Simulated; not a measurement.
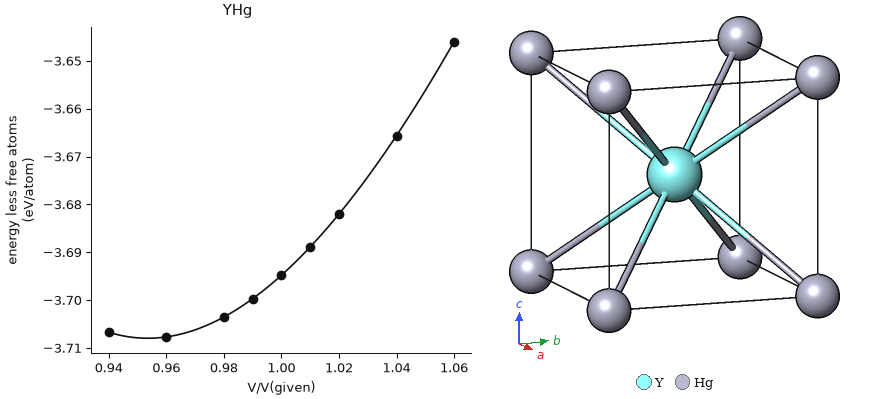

The plot gives the computed energy less free atoms against V/V(given) for YHg, space group Pm-3m (No. 221). The conventional cell is drawn beside the plot.

Structure:
```
Y Hg
1.0
     3.68200    0.00000    0.00000
     0.00000    3.68200    0.00000
     0.00000    0.00000    3.68200
Y Hg
1 1
Direct
  0.50000 0.50000 0.50000
  0.00000 0.00000 0.00000
```

How it was computed, with an electronic-structure code: periodic Kohn-Sham DFT of a crystal at fixed atoms, scaled to the stated factor times the given cell; pressure positive in compression, energy less spherical unpolarised free atoms. Level: LDA, no spin-orbit coupling.

method all-electron LAPW; relativity scalar; k mesh 11×11×11; occupations Fermi–Dirac; smearing width 0.08 eV; basis error target 0.25 (meV/atom); nucleus Gaussian.

V(given) is 24.96 Å³/atom.

From this curve and the settings, what does the calculation give for the pressure at the same points?

The pressure falls from 1.190 GPa at V/V(given) 0.94 to −6.768 GPa at 1.06, and changes sign near 0.95.

```tsv
V/V(given)	pressure (GPa)
0.94	1.190
0.96	-0.547
0.98	-2.096
0.99	-2.807
1.00	-3.477
1.01	-4.109
1.02	-4.706
1.04	-5.798
1.06	-6.768
```

Limits of the calculation: no spin-orbit coupling on heavy atoms.

Time and hardware: 9 timed runs behind this (inputs of 2 atoms) took 19 to 31 s of wall time each (median 23 s), on one thread of Intel Xeon Platinum 8488C (Sapphire Rapids). Launch command: `dft run input.yaml --threads 1 --pin off --max-ram 3072MiB --backend cpu --events-out ev --progress --plain --runs-dir out`. The hosts were shared with other jobs. The program was a development build.
